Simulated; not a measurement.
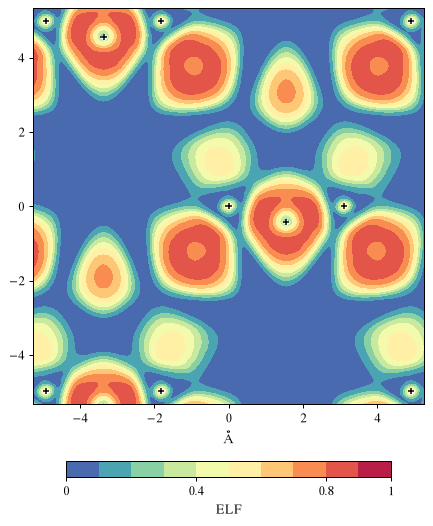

The electron localisation function on a plane through atoms (crosses mark nuclei in the plane).

The calculation used an electronic-structure code, DFT r2SCAN, scalar-relativistic, plane waves, PAW.

Candidates:
A. SiO2, a = 9.84 Å, b = 8.55 Å, c = 5.10 Å, α = 90.00°, β = 90.00°, γ = 90.00°. Space group Ima2; a structure from a database of computed crystals, not necessarily the ambient phase.
B. B4As4W (slab), a = 3.38 Å, b = 3.38 Å, c = 27.37 Å, α = 90.00°, β = 90.00°, γ = 90.00°. Relaxed with some atoms held in place (force components of up to 0.4 eV/Å remain on those); spin-polarised.

**Which candidate gave the map?**

Candidate A: SiO2 on the (011̄) plane of the conventional cell, which holds Si and O. Si–O (1.62 Å): the ELF peaks at about 0.85 between the atoms, as expected for a short, strongly polar bond.

Timing: of two timed runs behind this (inputs of 9 to 12 atoms), the shorter took 5.6 min of wall time and the longer 69 min, on 2 threads of AMD EPYC 7571 or Arm Neoverse V2. The hosts were shared, so the times are rough. The program was a development build.
